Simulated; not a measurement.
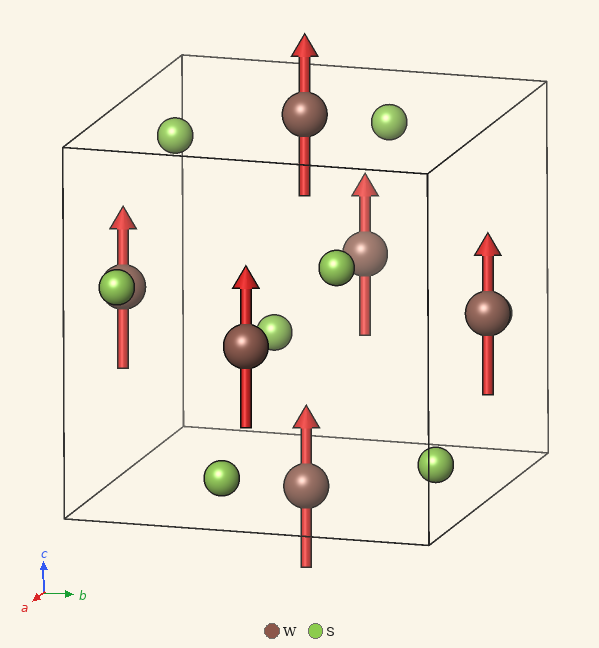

We look at a spheres-only model of the crystal slightly off an axis. The simulation cell is outlined; an atom on or near a face, edge or corner is repeated at each equivalent position. Arrows are the site magnetic moments above 0.25 μB (those induced on non-metal atoms are left out); longer means larger, and red and blue are up and down (without spin-orbit coupling the axis itself is arbitrary).

This is the state reached for W3S8. Theory: DFT PBE, scalar-relativistic, plane waves, PAW. Numerical settings: plane-wave cutoff 420 eV, a 6×6×6 sampling of the Brillouin zone, Gaussian smearing of 0.1 eV, collinear spins.

Q: Which kind of magnetic order is this?

A: Ferromagnetic (within this cell). Site moments: 3 W +1.1 μB. The net spin moment of the whole cell is 4.9 μB, including what lies between the atoms and on sites without an arrow.

The structure comes from a structure listed in the Materials Project, with elements exchanged, so it need not be a known form of the compound. The cell was then strained or its atoms displaced on purpose. An electronic-structure calculation with the program was run on it.

At this level of theory the cell isn't at rest (stretched, at -11 GPa and force components up to 1.3 eV/Å), so its distances can differ from those at equilibrium, the more so the softer the solid, and its magnetic state may change on relaxation.

Cost: the PBE single point behind this (11 atoms in its input) took 23 s on 2 threads of Intel Xeon 6975P-C (Granite Rapids), with a peak memory of 1.1 GiB. The command was `dft run input.yaml --threads 2 --pin off --max-ram 3584MiB --backend cpu --events-out ev --progress --plain --runs-dir out`. The host was shared, so the time is rough. The program was a development build.
